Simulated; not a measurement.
Mo: geometry relaxation (part 3 of 3)

Continued. System: Mo (slab, 27 atoms in the cell). Method: DFT PBE, scalar-relativistic, plane waves, PAW, no spin polarisation; cutoff 420 eV, 3×16×1 k-mesh, Gaussian smearing of 0.1 eV. The structure derives from an entry of the Crystallography Open Database. The input holds or restrains some coordinates. It belongs to a series of runs on one base structure; here: stripe over 3 of 6 cells, two steps.

Output, continued
```
  k-point 24: bands = ["-53.4495", "-53.4060", "-53.3726", "-53.3632", "-53.3275", "-53.2870", "-53.2746", "-53.2528", "-53.2371", "-53.2098", "-53.2068", "-53.1918", "-53.1758", "-53.1632", "-53.1514", "-53.1389", "-53.1293", "-53.1110", "-53.0971", "-53.0626", "-53.0380", "-53.0106", "-53.0040", "-52.9738", "-52.9441", "-52.9022", "-52.8541", "-28.0635", "-28.0005", "-27.9394", "-27.9246", "-27.8728", "-27.8582", "-27.8206", "-27.7733", "-27.7458", "-27.7263", "-27.7005", "-27.6983", "-27.6685",
      "-27.6624", "-27.6578", "-27.6469", "-27.6249", "-27.6179", "-27.5900", "-27.5788", "-27.5345", "-27.5222", "-27.5048", "-27.4796", "-27.4533", "-27.4382", "-27.4134", "-27.3965", "-27.3915", "-27.3483", "-27.3386", "-27.3270", "-27.3181", "-27.3076", "-27.2702", "-27.2584", "-27.2421", "-27.2174", "-27.2076", "-27.1759", "-27.1618", "-27.1546", "-27.1505", "-27.1260", "-27.1113", "-27.1074", "-27.0811", "-27.0595", "-27.0503", "-27.0404", "-27.0271", "-27.0172", "-27.0102",
      "-27.0077", "-26.9992", "-26.9872", "-26.9687", "-26.9564", "-26.9216", "-26.9077", "-26.8887", "-26.8855", "-26.8610", "-26.8514", "-26.8358", "-26.8235", "-26.8151", "-26.8114", "-26.8067", "-26.7843", "-26.7775", "-26.7685", "-26.7362", "-26.7237", "-26.7138", "-26.6812", "-26.6629", "-26.6186", "-26.5904", "-26.5832", "-26.5198", "1.1645", "1.9180", "2.1978", "2.4772", "2.7247", "2.7880", "2.8530", "2.9164", "2.9732", "3.1175", "3.1669", "3.2002",
      "3.2856", "3.3162", "3.3867", "3.4237", "3.4676", "3.5417", "3.5787", "3.6635", "3.7246", "3.7545", "3.8032", "3.8527", "3.9086", "4.0176", "4.1255", "4.1778", "4.2427", "4.3590", "4.4212", "4.5670", "4.6168", "4.7507", "4.7928", "4.9463", "5.0374", "5.0952", "5.2110", "5.2987", "5.3615", "5.3803", "5.5047", "5.5948", "5.6225", "5.7028", "5.8006", "5.8950", "5.9706", "6.0136", "6.0226", "6.0916",
      "6.1376", "6.1784", "6.2116", "6.2371", "6.3063", "6.3131", "6.3647", "6.4073", "6.4684", "6.5075", "6.5299", "6.5792", "6.6457", "6.6892", "6.7608", "6.8444", "6.8653", "6.9958", "7.0645", "7.2266", "7.2563", "7.3078", "7.3531", "7.4384", "7.5046", "7.5617", "7.6399", "7.6594", "7.7685", "7.8105", "7.8736", "7.9012", "7.9166", "7.9440", "8.0026", "8.0414", "8.1046", "8.1705", "8.1969", "8.2500",
      "8.2720", "8.3173", "8.3892", "8.4528", "8.5167", "8.5340", "8.5630", "8.5884", "8.6545", "8.7455", "8.8159", "8.8394", "8.9023", "8.9144", "8.9857", "8.9975", "9.0881", "9.1026", "9.1483", "9.2038", "9.2612", "9.3251", "9.4088", "9.4243", "9.4289", "9.5372", "9.5920"]
--- Relaxed structure (6 steps of the walk, 6 accepted, 0 SCFs on fresh bases) ---
  F+E_penalty+E_count = -133796.22598560 eV   max|allowed force component| = 6.224e-3 eV/Å
  atoms:
    - { symbol: Mo, position: [1.666666804567285e-11, 5.0000004137018543e-11, 0.07163639179999999] }
    - { symbol: Mo, position: [1.6666661106778946e-11, 0.50000000005, 0.17836360819999997] }
    - { symbol: Mo, position: [0.16666666666666663, 0.9999999999999998, 0.07163639179999999] }
    - { symbol: Mo, position: [0.16666666666666663, 0.49999999999999994, 0.17836360819999997] }
    - { symbol: Mo, position: [0.3333333333166666, 0.99999999995, 0.07163639179999999] }
    - { symbol: Mo, position: [0.33333333331666665, 0.4999999999499999, 0.17836360819999997] }
    - { symbol: Mo, position: [0.5000000000166668, 5.0000004137018543e-11, 0.07163639179999999] }
    - { symbol: Mo, position: [0.5000000000166667, 0.50000000005, 0.17836360819999997] }
    - { symbol: Mo, position: [0.6666666666666666, 0.9999999999999999, 0.07163639179999999] }
    - { symbol: Mo, position: [0.6666666666666666, 0.49999999999999994, 0.17836360819999997] }
    - { symbol: Mo, position: [0.8333333333166666, 0.9999999999499999, 0.07163639179999999] }
    - { symbol: Mo, position: [0.8333333333166665, 0.4999999999499999, 0.17836360819999997] }
    - { symbol: Mo, position: [-0.00032466848901101014, -0.001008922349669586, 0.28445889336605806] }
    - { symbol: Mo, position: [-0.0019766031167653825, 0.4938689057607279, 0.3917230743873501] }
    - { symbol: Mo, position: [0.16666666666666666, -1.1009651824790896e-18, 0.2838687214302858] }
    - { symbol: Mo, position: [0.16666666666666663, 0.49999999999999994, 0.3886272625653566] }
    - { symbol: Mo, position: [0.3336580018223443, 0.001008922349669585, 0.28445889336605806] }
    - { symbol: Mo, position: [0.33530993645009866, 0.5061310942392719, 0.3917230743873501] }
    - { symbol: Mo, position: [0.5001177195864277, 0.00037478964475015907, 0.28630845980482805] }
    - { symbol: Mo, position: [0.5020603915438437, 0.5061068651795521, 0.3911870731963413] }
    - { symbol: Mo, position: [0.6666666666666667, 1.6430006829523995e-19, 0.28527320254150274] }
    - { symbol: Mo, position: [0.6666666666666666, 0.49999999999999994, 0.3879014980150471] }
    - { symbol: Mo, position: [0.8332156137469056, -0.0003747896447501567, 0.28630845980482805] }
    - { symbol: Mo, position: [0.8312729417894894, 0.49389313482044783, 0.3911870731963413] }
    - { symbol: Mo, position: [0.012772440030808244, 0.03801641169884553, 0.48829877888538425] }
    - { symbol: Mo, position: [0.16666666666666666, -3.4000590427867163e-18, 0.49477109359265814] }
    - { symbol: Mo, position: [0.3205608933025251, -0.038016411698845544, 0.48829877888538425] }
--- Löwdin populations: 27 sites ---
  site symbol       q [e]
     0     Mo     13.9547
     1     Mo     13.8931
     2     Mo     13.9606
     3     Mo     13.8909
     4     Mo     13.9547
     5     Mo     13.8931
     6     Mo     13.9538
     7     Mo     13.8963
     8     Mo     13.9536
     9     Mo     13.9091
    10     Mo     13.9538
    11     Mo     13.8963
    12     Mo     13.9154
    13     Mo     13.9063
    14     Mo     13.9256
    15     Mo     13.8422
    16     Mo     13.9154
    17     Mo     13.9063
    18     Mo     13.8966
    19     Mo     13.9629
    20     Mo     13.8888
    21     Mo     13.9466
    22     Mo     13.8966
    23     Mo     13.9629
    24     Mo     14.0096
    25     Mo     13.9106
    26     Mo     14.0096
  spilling = 0.005277 (of n_electrons = 378.000000)
```

File populations.tsv
```
# site	symbol	l	j	q
# orbitals = lowdin
# n_electrons = 378.000000
# spilling = 0.005277
0	Mo	0_4S	-	1.958723
0	Mo	0_5S	-	0.803431
0	Mo	1_4P	-	5.983464
0	Mo	2_4D	-	5.209094
1	Mo	0_4S	-	1.945477
1	Mo	0_5S	-	0.745133
1	Mo	1_4P	-	5.985717
1	Mo	2_4D	-	5.216799
2	Mo	0_4S	-	1.958811
2	Mo	0_5S	-	0.806889
2	Mo	1_4P	-	5.983582
2	Mo	2_4D	-	5.211300
3	Mo	0_4S	-	1.945191
3	Mo	0_5S	-	0.746609
3	Mo	1_4P	-	5.985607
3	Mo	2_4D	-	5.213466
4	Mo	0_4S	-	1.958723
4	Mo	0_5S	-	0.803431
4	Mo	1_4P	-	5.983464
4	Mo	2_4D	-	5.209094
5	Mo	0_4S	-	1.945477
5	Mo	0_5S	-	0.745133
5	Mo	1_4P	-	5.985717
5	Mo	2_4D	-	5.216799
6	Mo	0_4S	-	1.958810
6	Mo	0_5S	-	0.803947
6	Mo	1_4P	-	5.983500
6	Mo	2_4D	-	5.207551
7	Mo	0_4S	-	1.946212
7	Mo	0_5S	-	0.749250
7	Mo	1_4P	-	5.985953
7	Mo	2_4D	-	5.214868
8	Mo	0_4S	-	1.958827
8	Mo	0_5S	-	0.804402
8	Mo	1_4P	-	5.983635
8	Mo	2_4D	-	5.206726
9	Mo	0_4S	-	1.945977
9	Mo	0_5S	-	0.751187
9	Mo	1_4P	-	5.985461
9	Mo	2_4D	-	5.226485
10	Mo	0_4S	-	1.958810
10	Mo	0_5S	-	0.803947
10	Mo	1_4P	-	5.983500
10	Mo	2_4D	-	5.207551
11	Mo	0_4S	-	1.946212
11	Mo	0_5S	-	0.749250
11	Mo	1_4P	-	5.985953
11	Mo	2_4D	-	5.214868
12	Mo	0_4S	-	1.945074
12	Mo	0_5S	-	0.739393
12	Mo	1_4P	-	5.985440
12	Mo	2_4D	-	5.245495
13	Mo	0_4S	-	1.943581
13	Mo	0_5S	-	0.753103
13	Mo	1_4P	-	5.983941
13	Mo	2_4D	-	5.225705
14	Mo	0_4S	-	1.944089
14	Mo	0_5S	-	0.743277
14	Mo	1_4P	-	5.984650
14	Mo	2_4D	-	5.253579
15	Mo	0_4S	-	1.944773
15	Mo	0_5S	-	0.722937
15	Mo	1_4P	-	5.988021
15	Mo	2_4D	-	5.186433
16	Mo	0_4S	-	1.945074
16	Mo	0_5S	-	0.739393
16	Mo	1_4P	-	5.985440
16	Mo	2_4D	-	5.245495
17	Mo	0_4S	-	1.943581
17	Mo	0_5S	-	0.753103
17	Mo	1_4P	-	5.983941
17	Mo	2_4D	-	5.225705
18	Mo	0_4S	-	1.945124
18	Mo	0_5S	-	0.741317
18	Mo	1_4P	-	5.985661
18	Mo	2_4D	-	5.224470
19	Mo	0_4S	-	1.955945
19	Mo	0_5S	-	0.787505
19	Mo	1_4P	-	5.982904
19	Mo	2_4D	-	5.236595
20	Mo	0_4S	-	1.944011
20	Mo	0_5S	-	0.746104
20	Mo	1_4P	-	5.984850
20	Mo	2_4D	-	5.213841
21	Mo	0_4S	-	1.955560
21	Mo	0_5S	-	0.802183
21	Mo	1_4P	-	5.982125
21	Mo	2_4D	-	5.206731
22	Mo	0_4S	-	1.945124
22	Mo	0_5S	-	0.741317
22	Mo	1_4P	-	5.985661
22	Mo	2_4D	-	5.224470
23	Mo	0_4S	-	1.955945
23	Mo	0_5S	-	0.787505
23	Mo	1_4P	-	5.982904
23	Mo	2_4D	-	5.236595
24	Mo	0_4S	-	1.962872
24	Mo	0_5S	-	0.801002
24	Mo	1_4P	-	5.975466
24	Mo	2_4D	-	5.270235
25	Mo	0_4S	-	1.952980
25	Mo	0_5S	-	0.792353
25	Mo	1_4P	-	5.979636
25	Mo	2_4D	-	5.185620
26	Mo	0_4S	-	1.962872
26	Mo	0_5S	-	0.801002
26	Mo	1_4P	-	5.975466
26	Mo	2_4D	-	5.270235
```

Trajectory as extended XYZ (Å, eV, eV/Å), 4 of the 6 frames kept, from step=1 to step=6
```
27
Lattice="16.4221 0.0000 0.0000 -1.8247 2.5805 0.0000 0.0000 0.0000 20.9391" Properties=species:S:1:pos:R:3:forces:R:3 step=1 energy=-133795.57272
Mo    0.0000    0.0000    1.5000   -0.0097  -0.0100   0.5827
Mo   -0.9123    1.2902    3.7348   -0.0803  -0.0553  -0.5957
Mo    0.9123    2.5805    1.5000    0.0000   0.0000   0.7754
Mo    1.8247    1.2902    3.7348    0.0000   0.0000  -0.5944
Mo    3.6494    2.5805    1.5000    0.0097   0.0100   0.5827
Mo    4.5617    1.2902    3.7348    0.0803   0.0553  -0.5957
Mo    8.2111    0.0000    1.5000   -0.0332  -0.0294   0.6635
Mo    7.2987    1.2902    3.7348    0.0058   0.0061  -0.6941
Mo    9.1234    2.5805    1.5000    0.0000   0.0000   0.5805
Mo   10.0357    1.2902    3.7348    0.0000   0.0000  -0.5221
Mo   11.8604    2.5805    1.5000    0.0332   0.0294   0.6635
Mo   12.7728    1.2902    3.7348   -0.0058  -0.0061  -0.6941
Mo    0.0000    0.0000    5.9695    0.1081   0.0768   0.0622
Mo   -0.9123    1.2902    8.2043   -0.3449  -0.2401   0.9414
Mo    2.7370    0.0000    5.9695    0.0000   0.0000  -0.1714
Mo    1.8247    1.2902    8.2043    0.0000   0.0000   0.8510
Mo    5.4740    0.0000    5.9695   -0.1081  -0.0768   0.0622
Mo    4.5617    1.2902    8.2043    0.3449   0.2401   0.9414
Mo    8.2111    0.0000    5.9695    0.0541   0.0381   0.4725
Mo    7.2987    1.2902    8.2043   -0.0119  -0.0090  -0.0022
Mo   10.9481    0.0000    5.9695    0.0000   0.0000   0.4969
Mo   10.0357    1.2902    8.2043    0.0000   0.0000  -0.6726
Mo   13.6851    0.0000    5.9695   -0.0541  -0.0381   0.4725
Mo   12.7728    1.2902    8.2043    0.0119   0.0090  -0.0022
Mo    0.0000    0.0000   10.4391    1.1086   0.7786  -1.4877
Mo    2.7370    0.0000   10.4391    0.0000   0.0000  -0.6283
Mo    5.4740    0.0000   10.4391   -1.1086  -0.7786  -1.4877
27
Lattice="16.4221 0.0000 0.0000 -1.8247 2.5805 0.0000 0.0000 0.0000 20.9391" Properties=species:S:1:pos:R:3:forces:R:3 step=3 energy=-133796.20341
Mo    0.0000    0.0000    1.5000   -0.0192  -0.0138   0.5439
Mo   -0.9123    1.2902    3.7348   -0.1282  -0.0902  -0.7504
Mo    0.9123    2.5805    1.5000    0.0000   0.0000   0.7890
Mo    1.8247    1.2902    3.7348    0.0000   0.0000  -0.8800
Mo    3.6494    2.5805    1.5000    0.0192   0.0138   0.5439
Mo    4.5617    1.2902    3.7348    0.1282   0.0902  -0.7504
Mo    8.2111    0.0000    1.5000   -0.0267  -0.0235   0.6668
Mo    7.2987    1.2902    3.7348    0.0076   0.0066  -0.6429
Mo    9.1234    2.5805    1.5000    0.0000   0.0000   0.5454
Mo   10.0357    1.2902    3.7348    0.0000   0.0000  -0.4358
Mo   11.8604    2.5805    1.5000    0.0267   0.0235   0.6668
Mo   12.7728    1.2902    3.7348   -0.0076  -0.0066  -0.6429
Mo    0.0088    0.0062    5.9467   -0.1669  -0.1187  -0.0313
Mo   -0.9447    1.2673    8.1681    0.1272   0.0869   0.1782
Mo    2.7370    0.0000    5.9289    0.0000   0.0000   0.0458
Mo    1.8247    1.2902    8.1210    0.0000   0.0000  -0.0195
Mo    5.4653   -0.0062    5.9467    0.1669   0.1187  -0.0313
Mo    4.5941    1.3132    8.1681   -0.1272  -0.0869   0.1782
Mo    8.2064   -0.0035    5.9918    0.1115   0.0803  -0.0750
Mo    7.3157    1.3021    8.1890    0.0359   0.0230  -0.0206
Mo   10.9481    0.0000    5.9755    0.0000   0.0000  -0.0257
Mo   10.0357    1.2902    8.1125    0.0000   0.0000   0.0158
Mo   13.6897    0.0035    5.9918   -0.1115  -0.0803  -0.0750
Mo   12.7558    1.2784    8.1890   -0.0359  -0.0230  -0.0206
Mo    0.1192    0.0837   10.1930    0.0902   0.0624  -0.0117
Mo    2.7370    0.0000   10.2967    0.0000   0.0000   0.2426
Mo    5.3548   -0.0837   10.1930   -0.0902  -0.0624  -0.0117
27
Lattice="16.4221 0.0000 0.0000 -1.8247 2.5805 0.0000 0.0000 0.0000 20.9391" Properties=species:S:1:pos:R:3:forces:R:3 step=4 energy=-133796.22140
Mo    0.0000    0.0000    1.5000   -0.0185  -0.0127   0.5477
Mo   -0.9123    1.2902    3.7348   -0.1189  -0.0850  -0.6695
Mo    0.9123    2.5805    1.5000    0.0000   0.0000   0.7962
Mo    1.8247    1.2902    3.7348    0.0000   0.0000  -0.7529
Mo    3.6494    2.5805    1.5000    0.0185   0.0127   0.5477
Mo    4.5617    1.2902    3.7348    0.1189   0.0850  -0.6695
Mo    8.2111    0.0000    1.5000   -0.0319  -0.0273   0.6664
Mo    7.2987    1.2902    3.7348    0.0182   0.0147  -0.6777
Mo    9.1234    2.5805    1.5000    0.0000   0.0000   0.5453
Mo   10.0357    1.2902    3.7348    0.0000   0.0000  -0.4973
Mo   11.8604    2.5805    1.5000    0.0319   0.0273   0.6664
Mo   12.7728    1.2902    3.7348   -0.0182  -0.0147  -0.6777
Mo   -0.0039   -0.0029    5.9551    0.0045   0.0038  -0.0313
Mo   -0.9384    1.2715    8.1910    0.0290   0.0180   0.0379
Mo    2.7370    0.0000    5.9416    0.0000   0.0000   0.0059
Mo    1.8247    1.2902    8.1403    0.0000   0.0000  -0.0889
Mo    5.4780    0.0029    5.9551   -0.0045  -0.0038  -0.0313
Mo    4.5878    1.3090    8.1910   -0.0290  -0.0180   0.0379
Mo    8.2168    0.0039    5.9870   -0.0601  -0.0418   0.0213
Mo    7.3159    1.3022    8.1854    0.0453   0.0309   0.0232
Mo   10.9481    0.0000    5.9725    0.0000   0.0000  -0.0218
Mo   10.0357    1.2902    8.1093    0.0000   0.0000   0.0701
Mo   13.6793   -0.0039    5.9870    0.0601   0.0418   0.0213
Mo   12.7556    1.2783    8.1854   -0.0453  -0.0309   0.0232
Mo    0.1271    0.0890   10.2128    0.0638   0.0444   0.0163
Mo    2.7370    0.0000   10.3395    0.0000   0.0000   0.0753
Mo    5.3469   -0.0890   10.2128   -0.0638  -0.0444   0.0163
27
Lattice="16.4221 0.0000 0.0000 -1.8247 2.5805 0.0000 0.0000 0.0000 20.9391" Properties=species:S:1:pos:R:3:forces:R:3 step=6 energy=-133796.22599
Mo    0.0000    0.0000    1.5000   -0.0233  -0.0155   0.5426
Mo   -0.9123    1.2902    3.7348   -0.1144  -0.0829  -0.6444
Mo    0.9123    2.5805    1.5000    0.0000   0.0000   0.8000
Mo    1.8247    1.2902    3.7348    0.0000   0.0000  -0.7501
Mo    3.6494    2.5805    1.5000    0.0233   0.0155   0.5426
Mo    4.5617    1.2902    3.7348    0.1144   0.0829  -0.6444
Mo    8.2111    0.0000    1.5000   -0.0351  -0.0293   0.6756
Mo    7.2987    1.2902    3.7348    0.0167   0.0131  -0.6539
Mo    9.1234    2.5805    1.5000    0.0000   0.0000   0.5478
Mo   10.0357    1.2902    3.7348    0.0000   0.0000  -0.4476
Mo   11.8604    2.5805    1.5000    0.0351   0.0293   0.6756
Mo   12.7728    1.2902    3.7348   -0.0167  -0.0131  -0.6539
Mo   -0.0035   -0.0026    5.9563    0.0034   0.0027   0.0017
Mo   -0.9336    1.2744    8.2023    0.0003  -0.0001   0.0062
Mo    2.7370    0.0000    5.9439    0.0000   0.0000  -0.0041
Mo    1.8247    1.2902    8.1375    0.0000   0.0000  -0.0057
Mo    5.4775    0.0026    5.9563   -0.0034  -0.0027   0.0017
Mo    4.5830    1.3061    8.2023   -0.0003   0.0001   0.0062
Mo    8.2123    0.0010    5.9950   -0.0013  -0.0010   0.0008
Mo    7.3214    1.3060    8.1911    0.0018   0.0015   0.0016
Mo   10.9481    0.0000    5.9734    0.0000   0.0000   0.0022
Mo   10.0357    1.2902    8.1223    0.0000   0.0000   0.0025
Mo   13.6839   -0.0010    5.9950    0.0013   0.0010   0.0008
Mo   12.7501    1.2745    8.1911   -0.0018  -0.0015   0.0016
Mo    0.1404    0.0981   10.2245    0.0017   0.0009  -0.0027
Mo    2.7370    0.0000   10.3601    0.0000   0.0000   0.0002
Mo    5.3337   -0.0981   10.2245   -0.0017  -0.0009  -0.0027
```

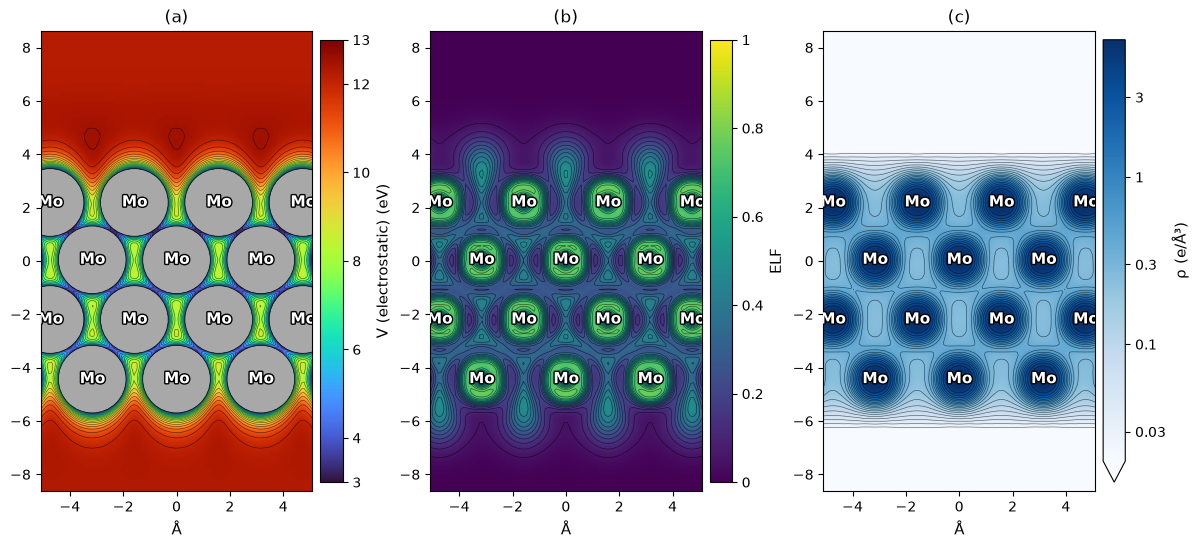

**Figure 1.** (a) electrostatic potential (local pseudopotential plus Hartree) felt by an electron; (b) ELF; (c) valence pseudo-density on the (100) plane of the calculation cell, a cut from vacuum to vacuum. Grey discs, where drawn, cover atomic cores. Mo–Mo (2.67 Å): ρ at the midpoint is about 0.43 e/Å³; the ELF is about 0.35 at the midpoint, which marks nearly free electrons, as in a simple metal. Mo–Mo (2.74 Å): ρ is about 0.38 e/Å³ halfway; the ELF is about 0.35 at the midpoint (nearly free electrons, as in a simple metal). Mo–Mo (2.74 Å): ρ is about 0.38 e/Å³ halfway; the ELF is about 0.35 at the midpoint (nearly free electrons, as in a simple metal). The density dies away to nearly zero in the vacuum. The strong features right at Mo lie inside the PAW spheres (semicore, d or f shells) and say nothing about bonding. In a PAW calculation such maps are meaningful between the atoms, not at the nuclei.

The PBE relaxation behind this (27 atoms in its input) took 9.6 min of wall time on 4 threads of Intel Xeon 6975P-C (Granite Rapids), with a peak memory of 5.8 GiB. The command was `dft run input.yaml --threads 4 --pin off --max-ram 11264MiB --backend cpu --events-out ev --progress --plain --runs-dir out`. The host was shared, so the time is rough. The program was a development build.
